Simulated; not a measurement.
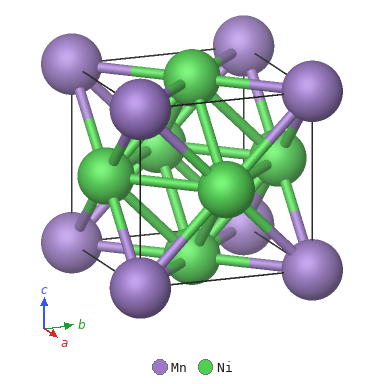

System: MnNi₃, space group Pm-3m (No. 221). The picture shows the conventional cell.

Structure:
```cif
data_structure
_symmetry_space_group_name_H-M 'P 1'
_symmetry_Int_Tables_number 1
_cell_length_a 3.5045
_cell_length_b 3.5045
_cell_length_c 3.5045
_cell_angle_alpha 90.000
_cell_angle_beta 90.000
_cell_angle_gamma 90.000
_cell_volume 43.04
loop_
_atom_site_label
_atom_site_type_symbol
_atom_site_fract_x
_atom_site_fract_y
_atom_site_fract_z
_atom_site_occupancy
Mn1 Mn 0.00000 0.00000 0.00000 1
Ni1 Ni 0.00000 0.50000 0.50000 1
Ni2 Ni 0.50000 0.00000 0.50000 1
Ni3 Ni 0.50000 0.50000 0.00000 1
```

One of the inputs:
```
crystal:
  lattice:
    - [3.4690571281, 0.0, 0.0]
    - [0.0, 3.4690571281, 0.0]
    - [0.0, 0.0, 3.4690571281]
  atoms:
    - { symbol: Mn, position: [0.0, 0.0, 0.0], spin: 3.27 }
    - { symbol: Ni, position: [0.0, 0.5, 0.5], spin: 0.59 }
    - { symbol: Ni, position: [0.5, 0.0, 0.5], spin: 0.59 }
    - { symbol: Ni, position: [0.5, 0.5, 0.0], spin: 0.59 }
basis:
  ecutwfc: 420
kpoints:
  mp_grid: { grid: [12, 12, 12] }
hamiltonian:
  xc: pbesol
scf:
  occupations: { method: gaussian, width: 0.1 }
output:
  forces: true
  stress: true
  eigenvalues: true
  populations: true
magnetization:
  spin_polarized: true
```

Command:
```bash
dft run input.yaml --threads 1 --pin off --max-ram 2560MiB --backend cpu --events-out ev --progress --plain --runs-dir out
```

Method: third-order Birch-Murnaghan fit to density functional energies at scaled volumes of the given relaxed cell, shape and atoms relaxed at each volume (as far as symmetry leaves them free); energies count from the fitted minimum; plane waves with PAW datasets, Γ-centred k mesh. Level: PBEsol, collinear spin. The state reached is ferromagnetic.

- wave cutoff: 420 eV
- k mesh: 12×12×12
- occupations: Gaussian
- smearing width: 0.1 eV

What does the calculation give for the energy above the minimum and pressure against volume? The volume takes the values 9.469, 9.791, 10.114, 10.437, 10.760, 11.083, 11.405, 11.836 Å³/atom.

A third-order Birch–Murnaghan fit gives V0 = 10.76 Å³/atom, B0 = 206 GPa and B′ = 4.9. The energy above the minimum is 128.9 meV/atom at volume 9.469 Å³/atom and 56.9 meV/atom at 11.836 Å³/atom; the lowest computed point is at volume 10.760 Å³/atom (0.0 meV/atom), in a single well. The pressure falls from 36.00 GPa at volume 9.469 Å³/atom to −15.46 GPa at 11.836 Å³/atom, and changes sign near 10.76 Å³/atom. The solid is metallic at every point.

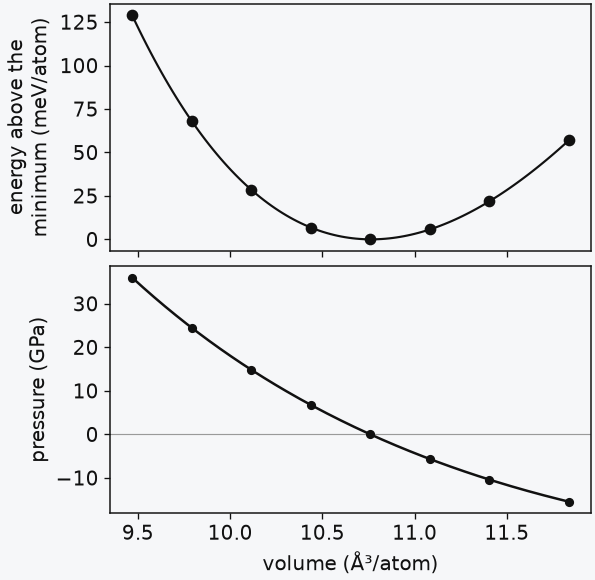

Wall time of the runs with 4 atoms in the input, where recorded: PBEsol single point (7 runs), 26 to 41 s each; PBEsol cell relaxation, 98 s. They ran on one thread of Arm Neoverse V1 or Intel Xeon Platinum 8124M (Skylake/Cascade Lake). Each time covers all that its run computed. The hosts were shared, so the times are rough. The program was a development build.
